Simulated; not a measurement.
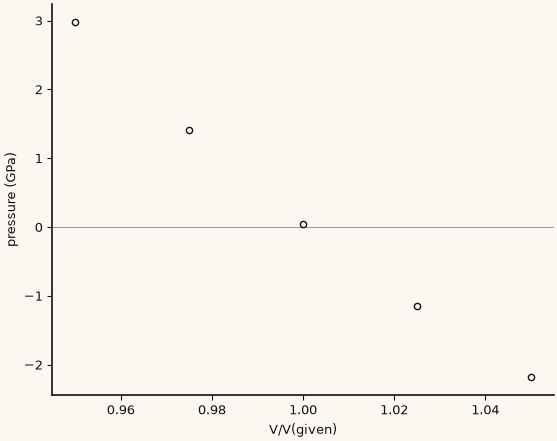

The picture above shows the pressure against V/V(given).

Computed with an electronic-structure code: periodic Kohn-Sham DFT of a crystal at fixed atoms, scaled to the stated factor times the given cell; pressure positive in compression, energy less spherical unpolarised free atoms. Level: PBE, no spin-orbit coupling.

For which of these solids was it computed?
A. ZnAu, Pm-3m (No. 221), 15.6 Å³/atom
B. BiSb, Fm-3m (No. 225), 32.7 Å³/atom
C. LuHg, Pm-3m (No. 221), 23.5 Å³/atom

B, BiSb: pressure from −2.182 GPa to 2.982 GPa. The others give: ZnAu, pressure from −2.3 GPa to 15.2 GPa; LuHg, pressure from −1.5 GPa to 8.8 GPa.

For BiSb, limits of the calculation: no spin-orbit coupling on heavy atoms.

For LuHg, limits of the calculation: no spin-orbit coupling on heavy atoms.

For ZnAu, limits of the calculation: no spin-orbit coupling on heavy atoms.

Run times: 15 timed runs behind this (inputs of 2 atoms) took 4.6 to 18 s of wall time each (median 5.4 s), on one thread (processor not recorded). The program was a development build.
